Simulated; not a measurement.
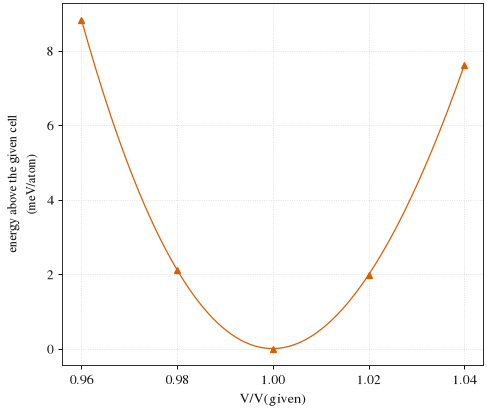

The figure shows the energy above the given cell against V/V(given).

Method: plane-wave density functional theory, PAW datasets, Gaussian smearing 0.05 eV: equation of state, the given zero-pressure cell scaled in volume with shape and atoms relaxed (as far as symmetry leaves them free). Level: PBE with D3(BJ)-ATM, no spin polarisation. The state reached is without moments.

> For which of these solids was it computed?
A. SnO, P4/nmm (No. 129), 17.6 Å³/atom
B. Si₂W, I4/mmm (No. 139), 13.3 Å³/atom
C. SnSb, R-3m (No. 166), 28.4 Å³/atom

C, SnSb: energy above the given cell from 0.00 meV/atom to 8.83 meV/atom. The others give: Si₂W, energy above the given cell from 0.00 meV/atom to 16.56 meV/atom; SnO, energy above the given cell from 0.00 meV/atom to 2.80 meV/atom.

For Si₂W, limits of the calculation: no spin-orbit coupling, which matters for these elements.

For SnO, limits of the calculation: a gap on the mesh alone may be smaller or close between its points; no spin-orbit coupling, which matters for these elements.

For SnSb, limits of the calculation: no spin-orbit coupling, which matters for these elements.

Time and hardware: 15 of the runs behind this (inputs of 2 to 4 atoms) took 1.3 to 6.2 s of wall time each (median 3.9 s), on 4 threads of Arm Neoverse V1 or Arm Neoverse V2. Launch command: `dft run input.yaml --threads 4 --pin off --max-ram 8192MiB --backend cpu --events-out ev --progress --plain --runs-dir out`. The hosts were shared with other jobs. The program was a development build.
